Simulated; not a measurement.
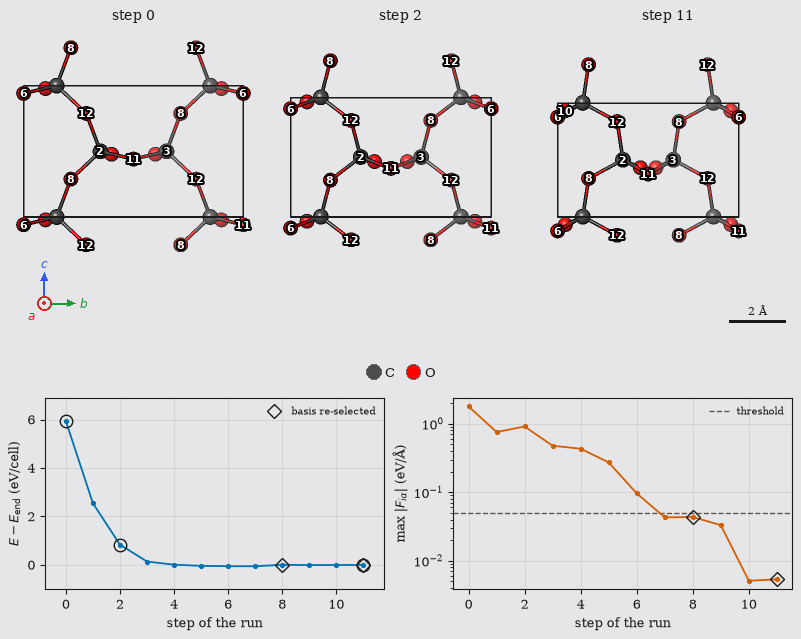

Frames of a relaxation of solid CO2 (a generated structure, set up in Ima2) (coarse preliminary run), marked on the history of the run. The picture is a ball-and-stick view of the conventional cell (2 times the calculation's cell), seen along the a axis. Lengths and directions refer to the drawn axes.

Case: Si → C on all its sites, cell and atoms relaxed.

Method: DFT PBE, scalar-relativistic, plane waves, PAW. Set-up: plane-wave cutoff 420 eV; k-point mesh 6 × 6 × 6; occupations gaussian; smearing width 0.1 eV; no spin polarisation; cell and atoms relaxed; force threshold 0.05 eV/Å; at most 60 steps.

Question: What happens along the run?

Answer: The energy falls by 5.940 eV per cell of the calculation in 9 accepted moves (11 points after the start). Largest force component: 1.8 eV/Å at the start, 0.0054 eV/Å at the end. Pressure: −24.91 GPa at the start and −0.09 GPa at the end. At 2 points the geometry stayed and the basis and grid were re-selected for the new cell (energy shift of 58.7 meV per cell of the calculation at most each time). The largest moves relative to the cell, 0.43 Å, are those of O atoms. By element the largest moves are O 0.43 Å, C 0.15 Å. The volume changes by −31.9 %, with a 9.027 → 8.611 Å (−4.6 %), b 7.864 → 6.481 Å (−17.6 %), c 4.701 → 4.072 Å (−13.4 %). Near-neighbour distances that change, for instance: C–O 1.471 → 1.385 Å, C–O 1.482 → 1.395 Å. Bond angles that change, for instance: C–O–C 147.8° → 121.9°, C–O–C 158.3° → 136.8°, C–O–C 144.7° → 125.3°. The space group stays Ima2 (No. 46). Cost: 3.2 min on 2 threads of Arm Neoverse V2 (shared host), peak memory 0.63 GiB. Energy changes below include the shifts from bases selected anew. From step 0 to 2: O atoms move most (0.16 Å), volume −23.5 %, energy −5.103 eV per cell of the calculation. From step 2 to 11: O atoms move most (0.37 Å), volume −11.0 %, energy −0.837 eV per cell of the calculation.
